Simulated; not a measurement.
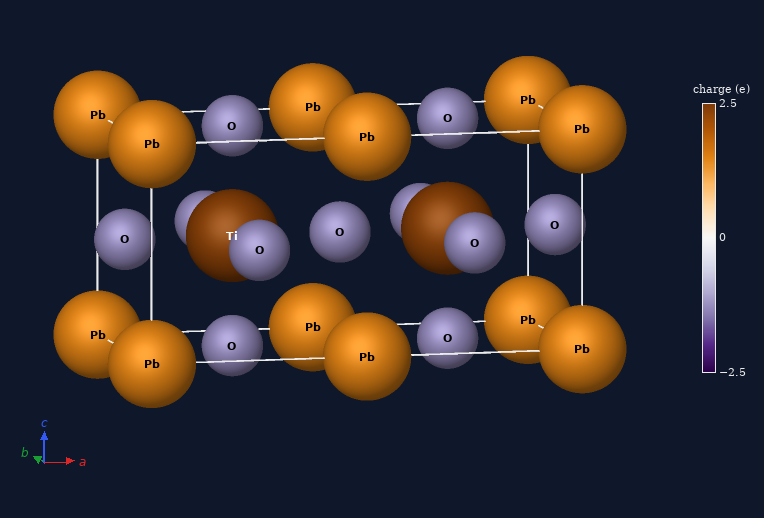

This spheres-only model is shown slightly off an axis. The edges of the simulation cell are marked. The atoms of this TiPbO3 cell are coloured by their Bader charge.

The numbers come from DFT, PAW plane waves, PBE+U, using a basis cut at 420 eV, k-points on a 4×7×7 grid, Fermi-Dirac smearing of 0.1 eV, U_eff = 1.39 eV on Ti d, U_eff = 3.75 eV on O p, no spin polarisation.

Question: What charges do the elements carry?

Answer: Most positive: Ti; most negative: O. Charges: about Ti +2.4 e; Pb +1.5 e; O -1.3 e.

Shown is a measured structure from the Crystallography Open Database, scaled to 99.6 % of the listed volume, as it stood before any relaxation. It was run through an electronic-structure code as a DFT input.

Run time: the run behind this (10 atoms in its input) needed 93 s (wall time) on one thread (processor not recorded). The program was a development build.
